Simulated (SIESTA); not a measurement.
# Energy of HgSe along an even scaling of the cell

System: HgSe (2 atoms in the cell).
Method: Kohn-Sham DFT of a periodic cell, PBEsol, PseudoDojo 0.4 standard, converted to PSML, no spin polarisation (SIESTA 5.4.2).

The 7 runs differ only in the geometry, by an even scaling of the cell at fixed fractional positions. The structure derives from an entry of the Crystallography Open Database.

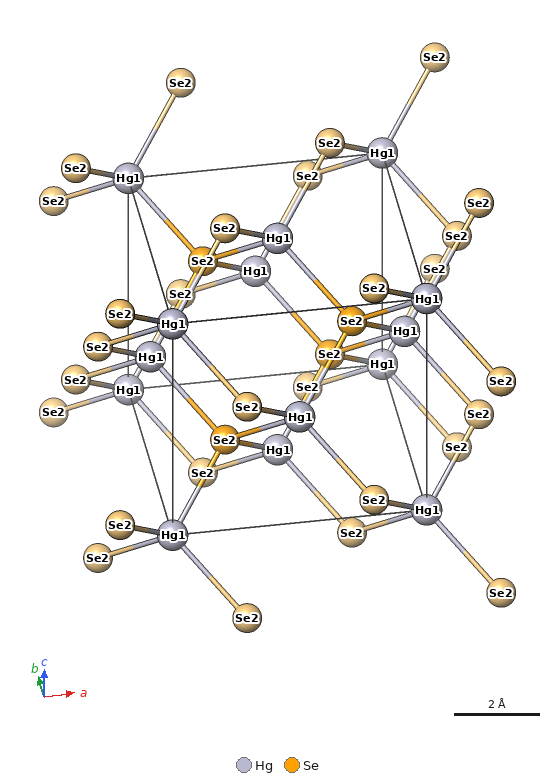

Figure 1. The structure of run 4 (ball-and-stick view of the cell 4 times as large as that of the calculation, set on its symmetry axes, seen at an oblique angle; neighbours outside the cell are drawn fainter; atoms are numbered from 1 in the order of the input). An atom can appear more than once, as a periodic image.

**Input of run 4**
```
SystemName                      HgSe
SystemLabel                     HgSe
NumberOfSpecies                 2
NumberOfAtoms                   2
%block ChemicalSpeciesLabel
  1  80 Hg
  2  34 Se
%endblock ChemicalSpeciesLabel

LatticeConstant                 1.0 Ang
%block LatticeVectors
     0.0000000000     3.0390000000     3.0390000000
     3.0390000000     0.0000000000     3.0390000000
     3.0390000000     3.0390000000     0.0000000000
%endblock LatticeVectors
AtomicCoordinatesFormat         Fractional
%block AtomicCoordinatesAndAtomicSpecies
     0.0000000000     0.0000000000     0.0000000000  1  Hg
     0.7500000000     0.7500000000     0.7500000000  2  Se
%endblock AtomicCoordinatesAndAtomicSpecies

%block kgrid.MonkhorstPack
    8   0   0  0.0
    0   8   0  0.0
    0   0   8  0.0
%endblock kgrid.MonkhorstPack
XC.Functional                   GGA
XC.Authors                      PBEsol
PAO.BasisSize                   DZP
PAO.EnergyShift                 0.003 Ry
Mesh.Cutoff                     800 Ry
OccupationFunction              FD
ElectronicTemperature           0.05 eV
MaxSCFIterations                120
SCF.MustConverge                false
SCF.Mixer.Method                Pulay
SCF.Mixer.Weight                0.25
SCF.Mixer.History               8
SCF.DM.Tolerance                5.0e-05
SCF.H.Tolerance                 1.0e-03 eV
WriteForces                     true
Charge.Mulliken                 end
Charge.Hirshfeld                end
Charge.Voronoi                  end
SaveRho                         true
SaveElectrostaticPotential      true
%block PAO.Basis
  Hg 5
  n=5 0 2
    2.588 0.000
  n=6 0 2
    5.681 0.000
  n=5 1 2
    3.064 0.000
  n=6 1 1
    5.681
  n=5 2 2
    4.967 0.000
  Se 4
  n=4 0 2
    5.129 0.000
  n=4 1 2
    6.708 0.000
  n=3 2 2
    2.662 0.000
  n=4 2 1
    6.708
%endblock PAO.Basis
```

Command:
```bash
siesta < HgSe.fdf > HgSe.out 2>&1
```

Run 3 has the same physical settings and fractional positions; its lattice vectors (Å) are:
```
   0.000000    3.018603    3.018603
   3.018603    0.000000    3.018603
   3.018603    3.018603    0.000000
```

**Results, with one run withheld**

```tsv
run	volume per atom (Å³)	free energy per atom, from the lowest run given (meV)	pressure (GPa)
1	26.383	57.23	7.07
2	26.944	35.48	5.38
3	27.505	?	?
4	28.067	8.38	2.47
5	28.628	2.36	1.24
6	29.189	0.00	0.11
7	29.751	1.46	−0.91
```

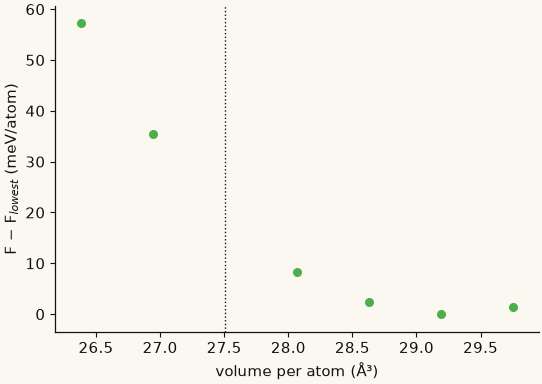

Figure 2. Free energy per atom of the runs given; the dotted line marks run 3.

Estimate the energy of run 3 from the others.

A cubic polynomial in V^(−2/3) (the Birch–Murnaghan form), fitted to the 6 runs given, misses them by at most 0.13 meV per atom. With x = V^(−2/3) − 0.10815 Å⁻², it reads F = 7.779 + 5614.3 x + 1.03e+06 x² + 5.2257e+06 x³ (meV per atom). At run 3 it gives 19.39 meV per atom, and the run itself gives 19.39. The slope of the fit gives a pressure −dF/dV of 3.81 GPa there, and the run prints 3.85 GPa. The fit has its minimum at 29.238 Å³ per atom, where V d²F/dV² gives 53.3 GPa: the bulk modulus at this level, since symmetry fixes the shape and the positions.

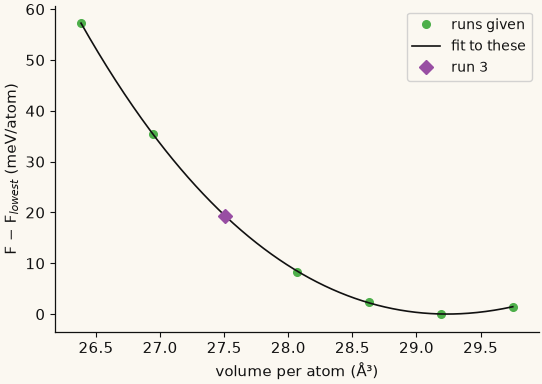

Figure 3. The fit and the withheld run.

**Some lines of the output (run 3)**
```
[...]
outcell: Cell volume (Ang**3)        :     55.0108
stepf: Fermi-Dirac step function
siesta: Etot    =     -7806.776183
siesta: FreeEng =     -7806.780641
        iscf     Eharris(eV)        E_KS(eV)     FreeEng(eV)     dDmax    Ef(eV) dHmax(eV)
siesta: E_KS(eV) =            -7826.3299
siesta: E_KS - E_eggbox =     -7826.3299
siesta: Etot    =     -7826.329911
siesta: FreeEng =     -7826.330503
siesta:         Fermi =      -3.179520
siesta: Cell volume =         55.010827 Ang**3
    Orbital volume contribution        =           1.169168 eV
```

Notes: Points of doubt noted for this run: mulliken charges of long orbitals; valence orbitals made in semicore potential. Spin–orbit coupling is left out, which matters for Hg. With a small basis of atomic orbitals these values can differ much from converged plane-wave results.

Time and hardware: 7 timed runs behind this (PBEsol single point; inputs of 2 atoms) needed 21 to 25 s of wall time each (median 22 s), on one thread of Intel Xeon 6975P-C (Granite Rapids). Launch command of the longest: `siesta HgSe.fdf > HgSe.out 2>&1`. The hosts were shared with other jobs, which can slow a run.
